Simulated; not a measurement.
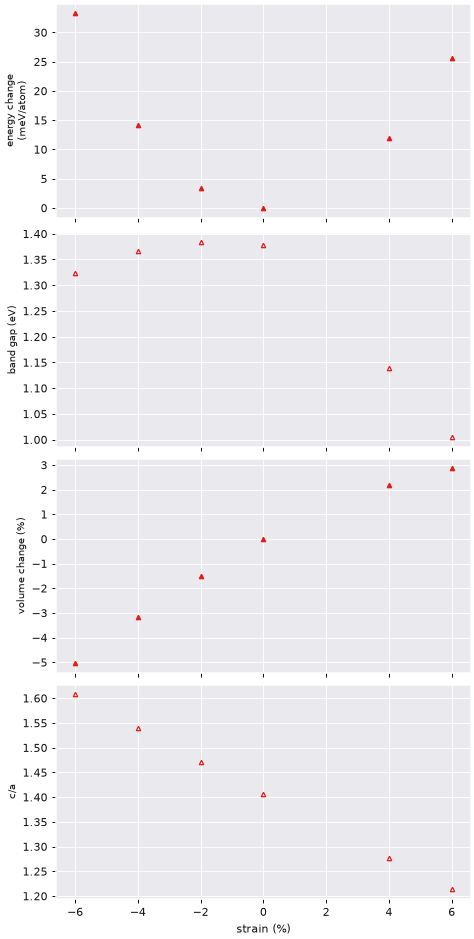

The figure shows the energy change, band gap, volume change and c/a against strain for MgCdTe₂, space group P-4m2 (No. 115).

Cell as given: a = 4.649 Å, b = 4.649 Å, c = 6.538 Å, α = 90.00°, β = 90.00°, γ = 90.00°; 4 atoms.

Calculation: energy, stress and cell of a relaxed crystal along a series of strains, atoms and what the cell freedom names relaxed within the symmetry; plane waves with PAW datasets, Γ-centred k mesh; energies extrapolated to zero smearing. Level: PBE, no spin polarisation.

```
       setting                      value
   wave cutoff                     420 eV
        k mesh                      6×6×4
   occupations                   Gaussian
smearing width                    0.02 eV
   strain kind    biaxial in the ab plane
  cell freedom  length and tilt of c free
```

The point at strain 2 % is left out of the plot. What does the calculation give there?

| strain (%) | energy change (meV/atom) | band gap (eV) | volume change (%) | c/a |
| --- | --- | --- | --- | --- |
| 2 | 3.08 | 1.277 | 1.21 | 1.3412 |

Wall-clock times with 4 atoms in the input: PBE single point, 13 s; PBE cell relaxation (6 runs), 69 s to 1.8 min each. They ran on one thread of Arm Neoverse V2. This isn't a like-for-like benchmark. The hosts were shared, so the times are rough. The program was a development build.
